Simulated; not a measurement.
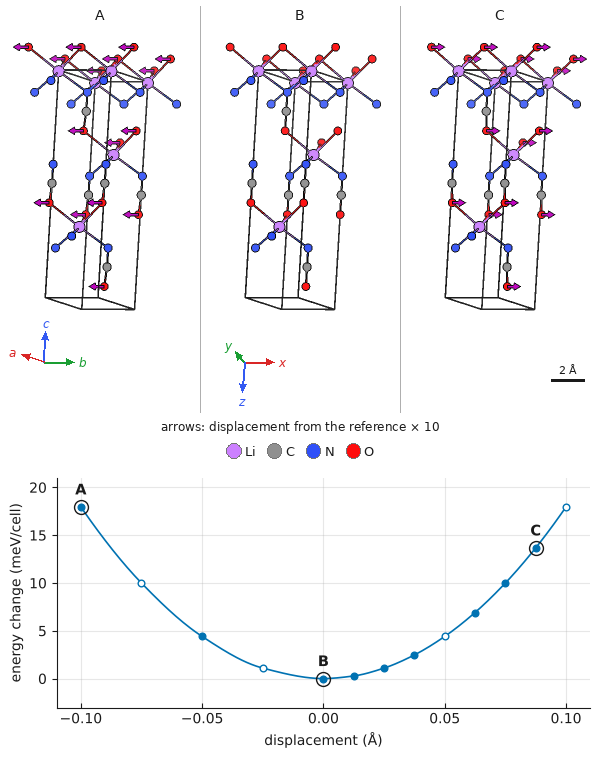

A scan of solid LiCNO (R3m): the O atom (one in each cell of 4 atoms) is moved along Cartesian [1 0 0], all else fixed. The lettered frames are marked on the plot. Hollow markers are points alike by symmetry, not computed again. The picture is a ball-and-stick view of the conventional cell (3 times the calculation's cell), seen from a free direction. Purple arrows: displacements from the reference. Lengths and directions refer to the drawn axes.

The calculation used an electronic-structure code, DFT PBEsol, scalar-relativistic, plane waves, PAW. Set-up: plane-wave cutoff 420 eV; k-point mesh 9 × 9 × 9; occupations gaussian; smearing width 0.05 eV; no spin polarisation. Energies (free energies at the smearing named) are counted from the cell as listed in its source, which wasn't relaxed.

Q: Describe the profile.

A: Of the computed points the lowest is at the displacement 0.00 Å, 0.0 meV/cell. The end points stand at 18.0 meV/cell (−0.10 Å) and 18.0 meV/cell (0.10 Å). A fit over the points gives a curvature at zero of about 3.5 eV/Å². The well is symmetric. The distortion takes the space group from R3m to P1.

Timing: 9 of the runs behind this (PBEsol single point; inputs of 4 atoms) needed 3 to 13 s of wall time each (median 11 s), on one thread (processor not recorded). The program was a development build.
